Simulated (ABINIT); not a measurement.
WC: phonon calculation (part 2 of 2)

Continued. System: WC (2 atoms in the cell). Method: Kohn-Sham DFT of a periodic cell, PBEsol, PseudoDojo NC SR PBEsol v0.4.1 standard, no spin polarisation (ABINIT 10.8.3); cutoff 1006.82 eV, 6×6×6 k-mesh, fermi-dirac of 0.05 eV. The structure derives from a Materials Project entry.

Geometry of the input (Å; fractional positions):
```
0.0000  2.1927  2.1927
2.1927  0.0000  2.1927
2.1927  2.1927  0.0000
W  0.0000  0.0000  0.0000
C  0.5000  0.5000  0.5000
```

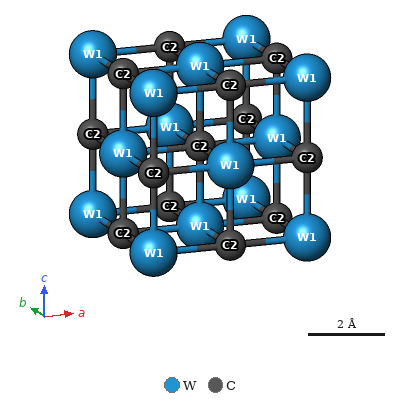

*The structure (ball-and-stick view of the cell 4 times as large as that of the calculation, set on its symmetry axes, seen slightly off an axis; atoms are numbered from 1 in the order of the input). An atom can appear more than once, as a periodic image.*

The program's output, continued:
```
--- !EnergyTerms
iteration_state     : {dtset: 1, }
comment             : Components of total free energy in Hartree
kinetic             :  2.43944646413601E+01
hartree             :  8.57170374512089E+00
xc                  : -1.86050023080117E+01
Ewald energy        : -6.60083123481053E+01
psp_core            :  2.00676532677659E+00
local_psp           : -4.45785040793723E+01
non_local_psp       :  1.23990590339866E+01
internal            : -8.18198259882452E+01
'-kT*entropy'       : -2.55031110714231E-04
total_energy        : -8.18200810193559E+01
total_energy_eV     : -2.22643782729515E+03
band_energy         : -4.40475779833460E+00
...

 Cartesian components of stress tensor (hartree/bohr^3)
  sigma(1 1)=  3.38042966E-04  sigma(3 2)=  0.00000000E+00
  sigma(2 2)=  3.38042966E-04  sigma(3 1)=  0.00000000E+00
  sigma(3 3)=  3.38042966E-04  sigma(2 1)=  0.00000000E+00

-Cartesian components of stress tensor (GPa)         [Pressure= -9.9456E+00 GPa]
- sigma(1 1)=  9.94556744E+00  sigma(3 2)=  0.00000000E+00
- sigma(2 2)=  9.94556744E+00  sigma(3 1)=  0.00000000E+00
- sigma(3 3)=  9.94556744E+00  sigma(2 1)=  0.00000000E+00

================================================================================
== DATASET  2 ==================================================================

--- !DatasetInfo
iteration_state: {dtset: 2, }
dimensions: {natom: 2, nkpt: 432, mband: 17, nsppol: 1, nspinor: 1, nspden: 1, mpw: 1550, }
cutoff_energies: {ecut:  37.0, pawecutdg:  -1.0, }
electrons: {nelect:   1.80000000E+01, charge:   0.00000000E+00, occopt:   3.00000000E+00, tsmear:   1.83746611E-03, }
meta: {optdriver: 1, rfphon: 1, }
...

 mkfilename : getwfk/=0, take file _WFK from output of DATASET   1.

 Real(R)+Recip(G) space primitive vectors, cartesian coordinates (Bohr,Bohr^-1):
 R(1)=  0.0000000  4.1435722  4.1435722  G(1)= -0.1206688  0.1206688  0.1206688
 R(2)=  4.1435722  0.0000000  4.1435722  G(2)=  0.1206688 -0.1206688  0.1206688
 R(3)=  4.1435722  4.1435722  0.0000000  G(3)=  0.1206688  0.1206688 -0.1206688
 Unit cell volume ucvol=  1.4228357E+02 bohr^3
 Angles (23,13,12)=  6.00000000E+01  6.00000000E+01  6.00000000E+01 degrees
 setup1 : take into account q-point for computing boxcut.

 getcut: wavevector=  0.0000  0.0000  0.0000  ngfft=  36  36  36
         ecut(hartree)=     37.000   => boxcut(ratio)=   2.24361

 getcut : COMMENT -
  Note that boxcut > 2.2 ; recall that boxcut=Gcut(box)/Gcut(sphere) = 2
  is sufficient for exact treatment of convolution.
  Such a large boxcut is a waste : you could raise ecut
  e.g. ecut=   46.562355 Hartrees makes boxcut=2

--------------------------------------------------------------------------------

 ==>  initialize data related to q vector <==

 The list of irreducible perturbations for this q vector is:
    1)    idir= 1    ipert=   1
    2)    idir= 1    ipert=   2

================================================================================

 The perturbation idir=   2  ipert=   1 is
 symmetric of a previously calculated perturbation.
 So, its SCF calculation is not needed.

 The perturbation idir=   3  ipert=   1 is
 symmetric of a previously calculated perturbation.
 So, its SCF calculation is not needed.

 The perturbation idir=   2  ipert=   2 is
 symmetric of a previously calculated perturbation.
 So, its SCF calculation is not needed.

 The perturbation idir=   3  ipert=   2 is
 symmetric of a previously calculated perturbation.
 So, its SCF calculation is not needed.

--------------------------------------------------------------------------------
 Perturbation wavevector (in red.coord.)   0.000000  0.000000  0.000000
 Perturbation : displacement of atom   1   along direction   1
 Found     4 symmetries that leave the perturbation invariant.
 symkpt : the number of k-points, thanks to the symmetries,
 is reduced to   126 .

--------------------------------------------------------------------------------

--------------------------------------------------------------------------------

 dfpt_looppert : total number of electrons, from k and k+q
  fully or partially occupied states are    1.800000E+01 and    1.800000E+01.
 Initialisation of the first-order wave-functions :
  ireadwf=   0

--- !BeginCycle
iteration_state: {dtset: 2, }
solver: {iscf: 7, nstep: 80, nline: 4, wfoptalg: 0, }
tolerances: {tolvrs: 1.00E-10, }
...

     iter   2DEtotal(Ha)        deltaE(Ha) residm    vres2
-ETOT  1   3.0111816842494     -1.793E+03 5.038E+00 7.981E+02
 ETOT  2   2.3117539611192     -6.994E-01 6.889E-02 2.972E+01
 ETOT  3   2.3027604117522     -8.994E-03 9.387E-04 2.449E-01
 ETOT  4   2.3027047821018     -5.563E-05 3.216E-05 3.609E-03
 ETOT  5   2.3027037755081     -1.007E-06 6.543E-07 8.535E-05
 ETOT  6   2.3027037461548     -2.935E-08 2.574E-08 2.991E-07
 ETOT  7   2.3027037461321     -2.274E-11 7.473E-10 1.262E-08
 ETOT  8   2.3027037461173     -1.478E-11 2.587E-11 1.145E-08
 ETOT  9   2.3027037461557      3.843E-11 8.314E-13 1.185E-12

 At SCF step    9       vres2   =  1.19E-12 < tolvrs=  1.00E-10 =>converged.
================================================================================

 ----iterations are completed or convergence reached----

 Mean square residual over all n,k,spin=   16.836E-16; max=  83.138E-14

 2DEtotal=    0.2302703746E+01 Ha. Also 2DEtotal=    0.626597610467E+02 eV
    (2DErelax=   -1.7941437241E+03 Ha. 2DEnonrelax=    1.7964464278E+03 Ha)
    (  non-var. 2DEtotal :    2.3027037823E+00 Ha)

--------------------------------------------------------------------------------
 Perturbation wavevector (in red.coord.)   0.000000  0.000000  0.000000
 Perturbation : displacement of atom   2   along direction   1
 Found     4 symmetries that leave the perturbation invariant.
 symkpt : the number of k-points, thanks to the symmetries,
 is reduced to   126 .

--------------------------------------------------------------------------------

--------------------------------------------------------------------------------

 dfpt_looppert : total number of electrons, from k and k+q
  fully or partially occupied states are    1.800000E+01 and    1.800000E+01.
 Initialisation of the first-order wave-functions :
  ireadwf=   0

--- !BeginCycle
iteration_state: {dtset: 2, }
solver: {iscf: 7, nstep: 80, nline: 4, wfoptalg: 0, }
tolerances: {tolvrs: 1.00E-10, }
...

     iter   2DEtotal(Ha)        deltaE(Ha) residm    vres2
-ETOT  1   3.8703746894770     -5.394E+02 4.400E+00 6.268E+03
 ETOT  2   2.3615975590621     -1.509E+00 4.542E-02 1.972E+02
 ETOT  3   2.3032682767634     -5.833E-02 1.311E-03 2.188E+00
 ETOT  4   2.3026946139781     -5.737E-04 1.572E-05 2.784E-02
 ETOT  5   2.3026865126276     -8.101E-06 5.887E-07 4.216E-05
 ETOT  6   2.3026865002109     -1.242E-08 2.326E-08 2.880E-07
 ETOT  7   2.3026865001618     -4.911E-11 4.461E-10 5.086E-08
 ETOT  8   2.3026865001447     -1.705E-11 2.293E-11 1.698E-08
 ETOT  9   2.3026865001434     -1.364E-12 4.159E-13 1.219E-12

 At SCF step    9       vres2   =  1.22E-12 < tolvrs=  1.00E-10 =>converged.
================================================================================

 ----iterations are completed or convergence reached----

 Mean square residual over all n,k,spin=   14.119E-16; max=  41.586E-14

 2DEtotal=    0.2302686500E+01 Ha. Also 2DEtotal=    0.626592917588E+02 eV
    (2DErelax=   -5.4094905428E+02 Ha. 2DEnonrelax=    5.4325174078E+02 Ha)
    (  non-var. 2DEtotal :    2.3026865385E+00 Ha)

================================================================================

 ---- first-order wavefunction calculations are completed ----

 ==> Compute Derivative Database <==

  Dynamical matrix, in cartesian coordinates,
   if specified in the inputs, asr has been imposed
     j1       j2             matrix element
  dir pert dir pert     real part    imaginary part

   1    1   1    1         0.0670579874         0.0000000000
   1    1   1    2        -0.0670579874         0.0000000000

   2    1   2    1         0.0670579874         0.0000000000
   2    1   2    2        -0.0670579874         0.0000000000

   3    1   3    1         0.0670579874         0.0000000000
   3    1   3    2        -0.0670579874         0.0000000000

   1    2   1    1        -0.0670579808         0.0000000000
   1    2   1    2         0.0670579808         0.0000000000

   2    2   2    1        -0.0670579808         0.0000000000
   2    2   2    2         0.0670579808         0.0000000000

   3    2   3    1        -0.0670579808         0.0000000000
   3    2   3    2         0.0670579808         0.0000000000

  Phonon wavevector (reduced coordinates) :  0.00000  0.00000  0.00000
 Phonon energies in Hartree :
   0.000000E+00  0.000000E+00  0.000000E+00  1.806333E-03  1.806333E-03
   1.806333E-03
 Phonon frequencies in cm-1    :
   0.000000E+00  0.000000E+00  0.000000E+00  3.964442E+02  3.964442E+02
   3.964442E+02

== END DATASET(S) ==============================================================
================================================================================

 -outvars: echo values of variables after computation  --------
            acell      5.8598960594E+00  5.8598960594E+00  5.8598960594E+00 Bohr
           etotal1    -8.1820081019E+01
           etotal2     2.3026865001E+00
            fcart1    -0.0000000000E+00 -0.0000000000E+00 -0.0000000000E+00
                      -0.0000000000E+00 -0.0000000000E+00 -0.0000000000E+00
            fcart2     0.0000000000E+00  0.0000000000E+00  0.0000000000E+00
                       0.0000000000E+00  0.0000000000E+00  0.0000000000E+00
            rprim      0.0000000000E+00  7.0710678120E-01  7.0710678120E-01
                       7.0710678120E-01  0.0000000000E+00  7.0710678120E-01
                       7.0710678120E-01  7.0710678120E-01  0.0000000000E+00
           strten1     3.3804296622E-04  3.3804296622E-04  3.3804296622E-04
                       0.0000000000E+00  0.0000000000E+00  0.0000000000E+00
           strten2     0.0000000000E+00  0.0000000000E+00  0.0000000000E+00
                       0.0000000000E+00  0.0000000000E+00  0.0000000000E+00
           xangst      0.0000000000E+00  0.0000000000E+00  0.0000000000E+00
                       2.1926840000E+00  2.1926840000E+00  2.1926840000E+00
             xred      0.0000000000E+00  0.0000000000E+00  0.0000000000E+00
                       5.0000000000E-01  5.0000000000E-01  5.0000000000E-01
 Calculation completed.
```

File anaddb.abo:
```
.Version 10.8.3 of ANADDB
================================================================================

 -outvars_anaddb: echo values of input variables ----------------------

 Miscellaneous information :
       eivec         1
         asr         1
      chneut         0
 First list of wavevector (reduced coord.) :
       nph1l         1
       qph1l
                     0.00000000E+00  0.00000000E+00  0.00000000E+00    1.000E+00

================================================================================

 read the DDB information and perform some checks

  ==== Info on the Cryst% object ====
 Real(R)+Recip(G) space primitive vectors, cartesian coordinates (Bohr,Bohr^-1):
 R(1)=  0.0000000  4.1435722  4.1435722  G(1)= -0.1206688  0.1206688  0.1206688
 R(2)=  4.1435722  0.0000000  4.1435722  G(2)=  0.1206688 -0.1206688  0.1206688
 R(3)=  4.1435722  4.1435722  0.0000000  G(3)=  0.1206688  0.1206688 -0.1206688
 Unit cell volume ucvol=  1.4228357E+02 bohr^3
 Angles (23,13,12)=  6.00000000E+01  6.00000000E+01  6.00000000E+01 degrees
 Time-reversal symmetry is present
 Reduced atomic positions [iatom, xred, symbol]:
    1)    0.0000000  0.0000000  0.0000000   W
    2)    0.5000000  0.5000000  0.5000000   C

 DDB file with 3 blocks has been read.

================================================================================

 Treat the first list of vectors

  Phonon wavevector (reduced coordinates) :  0.00000  0.00000  0.00000
 Phonon energies in Hartree :
   0.000000E+00  0.000000E+00  0.000000E+00  1.806333E-03  1.806333E-03
   1.806333E-03
 Phonon frequencies in cm-1    :
   0.000000E+00  0.000000E+00  0.000000E+00  3.964442E+02  3.964442E+02
   3.964442E+02

 Eigendisplacements
 (will be given, for each mode : in cartesian coordinates
   for each atom the real part of the displacement vector,
   then the imaginary part of the displacement vector - absolute values smaller than 1.0d-7 are set to zero)
  Mode number    1   Energy    0.000000E+00
 Attention : low frequency mode.
   (Could be unstable or acoustic mode)
   1  0.00000000E+00  0.00000000E+00 -1.67357802E-03
      0.00000000E+00  0.00000000E+00  0.00000000E+00
   2  0.00000000E+00  0.00000000E+00 -1.67357810E-03
      0.00000000E+00  0.00000000E+00  0.00000000E+00
  Mode number    2   Energy    0.000000E+00
 Attention : low frequency mode.
   (Could be unstable or acoustic mode)
   1  0.00000000E+00 -1.67357802E-03  0.00000000E+00
      0.00000000E+00  0.00000000E+00  0.00000000E+00
   2  0.00000000E+00 -1.67357810E-03  0.00000000E+00
      0.00000000E+00  0.00000000E+00  0.00000000E+00
  Mode number    3   Energy    0.000000E+00
 Attention : low frequency mode.
   (Could be unstable or acoustic mode)
   1  1.67357802E-03  0.00000000E+00  0.00000000E+00
      0.00000000E+00  0.00000000E+00  0.00000000E+00
   2  1.67357810E-03  0.00000000E+00  0.00000000E+00
      0.00000000E+00  0.00000000E+00  0.00000000E+00
  Mode number    4   Energy    1.806333E-03
   1  0.00000000E+00  0.00000000E+00  4.27763522E-04
      0.00000000E+00  0.00000000E+00  0.00000000E+00
   2 -1.85460253E-07 -9.20887894E-07 -6.54769126E-03
      0.00000000E+00  0.00000000E+00  0.00000000E+00
  Mode number    5   Energy    1.806333E-03
   1  0.00000000E+00  4.27763522E-04  0.00000000E+00
      0.00000000E+00  0.00000000E+00  0.00000000E+00
   2 -2.84066908E-07 -6.54769126E-03  9.20895940E-07
      0.00000000E+00  0.00000000E+00  0.00000000E+00
  Mode number    6   Energy    1.806333E-03
   1  4.27763526E-04  0.00000000E+00  0.00000000E+00
      0.00000000E+00  0.00000000E+00  0.00000000E+00
   2 -6.54769132E-03  2.84092989E-07  1.85420299E-07
      0.00000000E+00  0.00000000E+00  0.00000000E+00

 Analysis of degeneracies and characters (maximum tolerance=1.00E-06 a.u.)
 For each vibration mode, or group of modes if degenerate,
 the characters are given for each symmetry operation (see the list in the log file).
 Symmetry characters of vibration mode #   1
       degenerate with vibration modes #   2 to    3
  3.0 -3.0 -1.0  1.0 -1.0  1.0 -1.0  1.0  1.0 -1.0 -1.0  1.0  1.0 -1.0 -1.0  1.0
  0.0 -0.0  0.0 -0.0  0.0 -0.0 -0.0  0.0  1.0 -1.0 -1.0  1.0 -1.0  1.0  1.0 -1.0
  0.0 -0.0 -0.0  0.0 -0.0  0.0  0.0 -0.0  1.0 -1.0  1.0 -1.0 -1.0  1.0 -1.0  1.0
 Symmetry characters of vibration mode #   4
       degenerate with vibration modes #   5 to    6
  3.0 -3.0 -1.0  1.0 -1.0  1.0 -1.0  1.0  1.0 -1.0 -1.0  1.0  1.0 -1.0 -1.0  1.0
  0.0 -0.0 -0.0  0.0  0.0 -0.0 -0.0  0.0  1.0 -1.0 -1.0  1.0 -1.0  1.0  1.0 -1.0
  0.0 -0.0  0.0 -0.0 -0.0  0.0 -0.0  0.0  1.0 -1.0  1.0 -1.0 -1.0  1.0 -1.0  1.0

================================================================================

 anaddb : the run completed successfully.
```

Summary:

- outcome: converged
- space group (tolerance 0.01 Å): Fm-3m (225)
- electrons treated: 18
- free energy: −2226.4378 eV
- Fermi energy: 18.382 eV
- pressure: −9.95 GPa
- largest force (length of the vector): under 0.001 eV/Å

Points of doubt noted for this run: k mesh coarse for metal response. Spin–orbit coupling is left out, which matters for W. The cell is under a tension of 9.9 GPa at this level, so it is not at its volume of zero pressure.

Hardware used: 4 MPI ranks of Arm Neoverse V2. The host was shared with other jobs.
